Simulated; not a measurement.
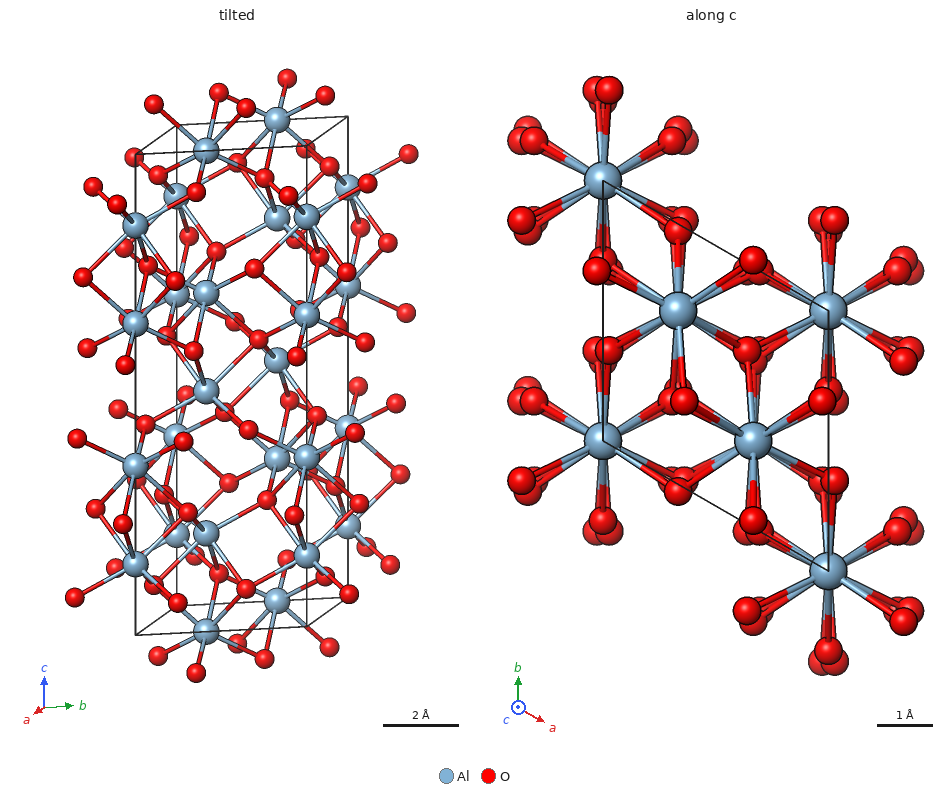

An orthographic ball-and-stick view of the structure, slightly off an axis and along the c axis. The wireframe shows the conventional unit cell. Some atoms of the next cells are drawn as well.

Al$_{2}$O$_{3}$, space group R-3c (No. 167), a = 4.77 Å, b = 4.77 Å, c = 13.01 Å, α = 90.00°, β = 90.00°, γ = 120.00°.

The numbers come from DFT, PBEsol, plane waves, PAW, using a cutoff energy of 420 eV, k-points about 0.27 Å⁻¹ apart, no spin polarisation.

### What is the electronic character?

An insulator at this level, with a gap of 6.03 eV, direct.

### What is the optical dielectric constant?

ε∞ averages 3.3.

It derives from a structure listed in the Materials Project. Earlier steps of the study, as a rule a relaxation of our own, may have changed the cell and positions, so they can lie some per cent off the listed ones. It was run through an electronic-structure code as a DFT input.

The PBEsol phonon run behind this took 81 s of wall time on 4 threads of Arm Neoverse V2, with a peak memory of 1.5 GiB. The host was shared, so the time is rough. The program was a development build.
